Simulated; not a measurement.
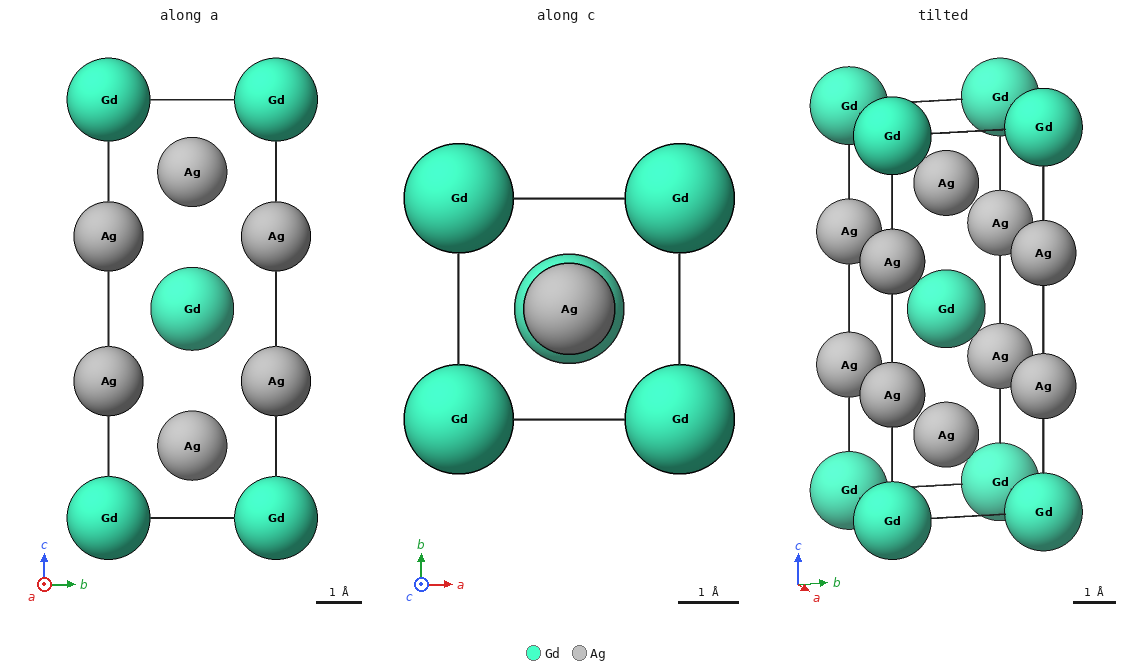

Crystal structure, spheres-only style, seen along the a axis, along the c axis and slightly off an axis. The conventional unit cell is drawn as a box.

Edges and angles: a = 3.74 Å, b = 3.74 Å, c = 9.35 Å, α = 90.00°, β = 90.00°, γ = 90.00°.

**Which compound is drawn?**

GdAg$_{2}$. The cell holds 2 Gd, 4 Ag, counting shared atoms by their share.

**Identify the Bravais lattice.**

Body-centred tetragonal.

**Which of the 230 space groups is it?**

I4/mmm (No. 139), with Gd on 2a and Ag on 4e.

The model was built from a structure as deposited in the Crystallography Open Database. Earlier steps of the study may have refined or changed the cell and positions. It was set up as input for a calculation with the program.

Timing: the run behind this (3 atoms in its input) lasted 1.1 s of wall time on one thread (processor not recorded). The program was a development build.
